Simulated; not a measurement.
Consider Ag.

Input

```
crystal:
  lattice:
    - [1.4677845778, 0.8474258211, 7.1833202711]
    - [-1.4677845778, 0.8474258211, 7.1833202711]
    - [0.0, -1.6948516422, 7.183320271]
  atoms:
    - { symbol: Ag, position: [0.0, 0.0, 0.0] }
    - { symbol: Ag, position: [0.777707367, 0.777707367, 0.777707367] }
    - { symbol: Ag, position: [0.222292633, 0.222292633, 0.222292633] }
basis:
  ecutwfc: 420
kpoints:
  mp_grid: { grid: [18, 18, 18] }
  band_path:
    path:
      - [[0.0, 0.0, 0.0], [0.5, 0.5, 0.5], [0.82405518, 0.17594482, 0.5]]
      - [[0.5, -0.17594482, 0.17594482], [0.5, 0.0, 0.0], [0.0, 0.0, 0.0], [0.33797241, -0.33797241, 0.0]]
      - [[0.66202759, 0.0, 0.33797241], [0.5, 0.0, 0.5], [0.0, 0.0, 0.0]]
    npoints: 14
hamiltonian:
  xc: pbe
scf:
  occupations: { method: gaussian, width: 0.1 }
  n_extra_bands: 7
output:
  forces: true
  stress: true
  eigenvalues: true
  populations: true
  dos: { projected: true, de: 0.02, nscf_kmesh: { grid: [27, 27, 27] } }
  bader: true
  write_density: true
  write_potential: true
  elf: true
  volumetric_format: npy
```

Run with:

```sh
dft run input.yaml --threads 1 --pin off --max-ram 2560MiB --backend cpu --events-out ev --progress --plain --runs-dir out
```

Below, planes, directions and counts refer to the conventional cell (a = 2.94 Å, b = 2.94 Å, c = 21.55 Å, α = 90.00°, β = 90.00°, γ = 120.00°).

Space group R-3m; a cell that goes back to a database of computed crystals (as listed there, or changed since), not necessarily the ambient phase; computed without spin polarisation.

Level of theory: DFT PBE, scalar-relativistic, plane waves, PAW.

**What will maps of the valence pseudo-density and electron localisation function show?**

Ag–Ag (2.94 Å): ρ at the midpoint is about 0.19 e/Å³; the ELF is about 0.15 at the midpoint: no localised pair shows between them.

**Does the calculation make it a metal, or give it a gap?**

It is metallic or semimetallic at this level of theory: no gap opens.

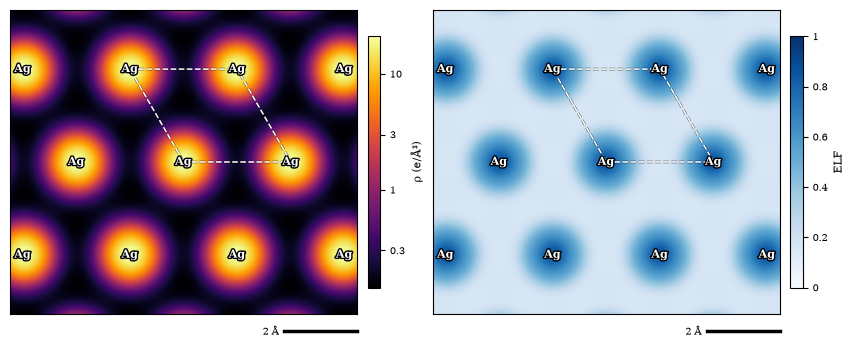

Computed valence pseudo-density and electron localisation function on the (001) plane of the conventional cell, in this order. 

Timing: the PBE single point behind this (3 atoms in its input) took 3.3 min on one thread of Intel Xeon Platinum 8259CL (Skylake/Cascade Lake). The host was shared, so the time is rough. The program was a development build.
